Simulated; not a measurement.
System: interstitial (added P) in BP.

Starting cell:
```yaml
crystal:
  lattice:
    - [3.19970, 0.00000, 0.00000]
    - [-1.59990, 2.77110, 0.00000]
    - [0.00000, 0.00000, 5.30560]
  atoms:
    - { symbol: B, position: [0.66667, 0.33333, 0.50040] }
    - { symbol: B, position: [0.33333, 0.66667, 0.00040] }
    - { symbol: P, position: [0.66667, 0.33333, 0.87460] }
    - { symbol: P, position: [0.33333, 0.66667, 0.37460] }
```

Method: charge states of a point defect in a periodic supercell, each relaxed, energies over the elements' standard states with the Fermi level at the host's valence band top, point-charge and potential alignment terms added, no band filling term, levels over that top; plane waves with PAW datasets; energies extrapolated to zero smearing. Level: PBE, allowed.

```
                   setting                                              value
   host atoms in supercell                                                 36
               wave cutoff                                             420 eV
                    k mesh                                              2×2×2
               occupations                                           Gaussian
            smearing width                                            0.01 eV
                   k shift                       (0.5, 0.5, 0.5) (mesh steps)
        start displacement                                             0.06 Å
               defect kind                                       interstitial
             added element                                                  P
              defect place  (0, 0, 0.1667) (fraction of the host cell vector)
                  host gap                                           1.076 eV
static dielectric xx yy zz                                 (9.03, 9.03, 9.56)
```

What does the calculation give for the formation energy of each charge state against the Fermi level?

The stable charge changes at 0.31 eV (+1/0) above the valence band top. Of the charges run, the lowest is +1 at the valence band top, 0 at mid-gap and 0 at the conduction band bottom, 1.08 eV higher. With the Fermi level at mid-gap the formation energy is 7.4 eV against the elements' standard states.

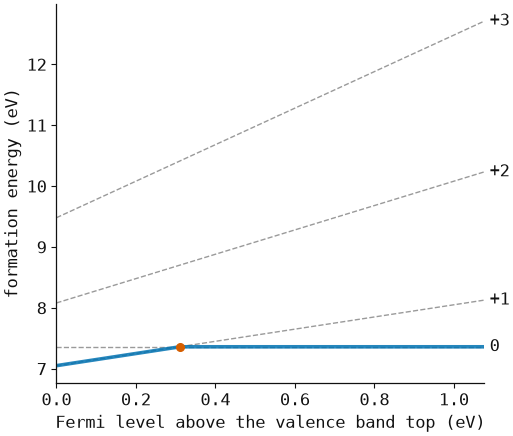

The thick line follows the lowest charge state; the axis spans the host's computed gap.

Note: a crossing between the sampled k points may be missed; bands overlap; charged cell in a neutralising background; coarse k mesh; narrow smearing for a metal; potential alignment in doubt; random start near the defect, other minima possible; small supercell; starting moments lost.

Wall times: PBE single point (36 atoms), 3.5 s on 4 threads of Arm Neoverse V1; PBE relaxation (4 runs, 37 atoms), 56 s to 11 min each on 4 threads of Intel Xeon at 2.5 GHz (Skylake/Cascade Lake). Launch command: `dft run input.yaml --threads 4 --pin off --max-ram 10240MiB --backend cpu --events-out ev --progress --plain --runs-dir out`. Each time covers all that its run computed. The machines were shared with other jobs. The program was a development build.
